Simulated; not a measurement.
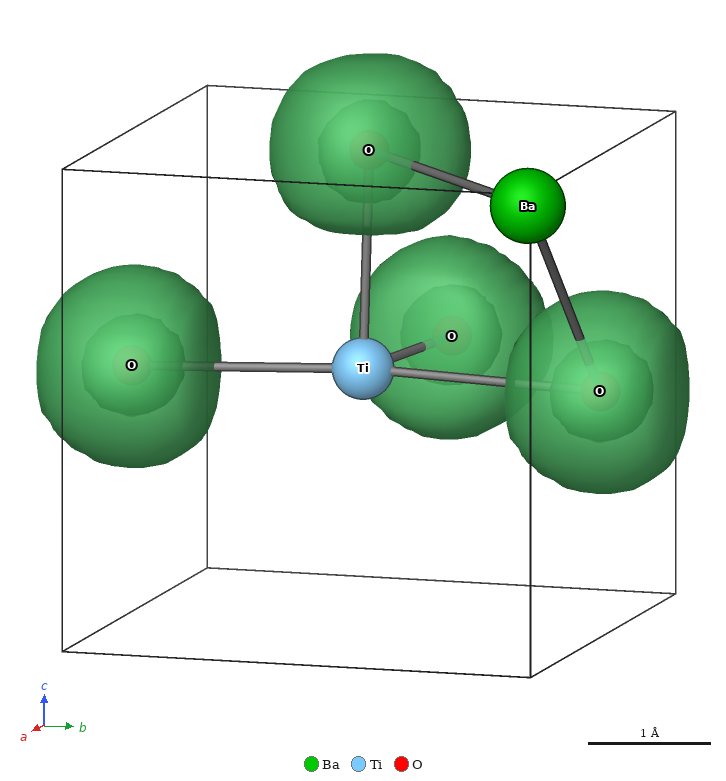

The picture shows: BaTiO3. Isosurface of the electron localisation function at 0.75 (green), seen slightly off an axis. Only the valence region is drawn (cores and ρ < 0.01 e/Å³ removed). Sticks mark near contacts.

Space group P1; changed on purpose from its base cell (all atoms moved at random (sigma 0.1 A a component)); not relaxed (largest force 1.2 eV/Å); computed pressure about 5 GPa in this cell; computed without spin polarisation.

Method: DFT PBE, scalar-relativistic, plane waves, PAW.

In a PAW calculation such maps are meaningful between the atoms, not at the nuclei.

Input

```
crystal:
  lattice:
    - [4.0192318615, 0.0, 0.0]
    - [0.0, 4.0192318615, 0.0]
    - [0.0, 0.0, 4.0192813204]
  atoms:
    - { symbol: Ba, position: [-0.028295361, -0.0144824415, -0.0276308469] }
    - { symbol: Ti, position: [0.48658807, 0.4833267386, 0.5238400855] }
    - { symbol: O, position: [0.5101923273, 0.5039901657, -0.0180313626] }
    - { symbol: O, position: [0.5104408294, -0.0023671215, 0.5083303715] }
    - { symbol: O, position: [0.0210741342, 0.5295326588, 0.5134917524] }
basis:
  ecutwfc: 420
kpoints:
  mp_grid: { grid: [8, 8, 8] }
hamiltonian:
  xc: pbe
scf:
  occupations: { method: gaussian, width: 0.05 }
output:
  forces: true
  stress: true
  eigenvalues: true
  write_density: true
  write_potential: true
  elf: true
  volumetric_format: npy
```

Run with:

```sh
dft run input.yaml --threads 2 --pin off --max-ram 5120MiB --backend cpu --events-out ev --progress --plain --runs-dir out
```

Below, planes, directions and counts refer to the conventional cell (a = 4.02 Å, b = 4.02 Å, c = 4.02 Å, α = 90.00°, β = 90.00°, γ = 90.00°).

What do the ELF domains correspond to?

Answer. The ELF exceeds this value in three regions wrapped around O (the valence shell of each), counted in one cell of 5 atoms. Regions shared between cells count once. Along the contacts the grid gives the following. Ti–O (1.85 Å): the ELF peaks at about 0.80 in the valence shell of O, 0.6 Å from its nucleus, and is about 0.25 at the midpoint; no localised pair shows between them. Ba–O (2.61 Å): the ELF is about 0.20 at the midpoint; a closed-shell, largely ionic contact.

Run time: the PBE single point behind this (5 atoms in its input) needed 26 s of wall time on 2 threads of Intel Xeon Platinum 8259CL (Skylake/Cascade Lake), with a peak memory of 0.71 GiB. The host was shared, and the program was a development build.
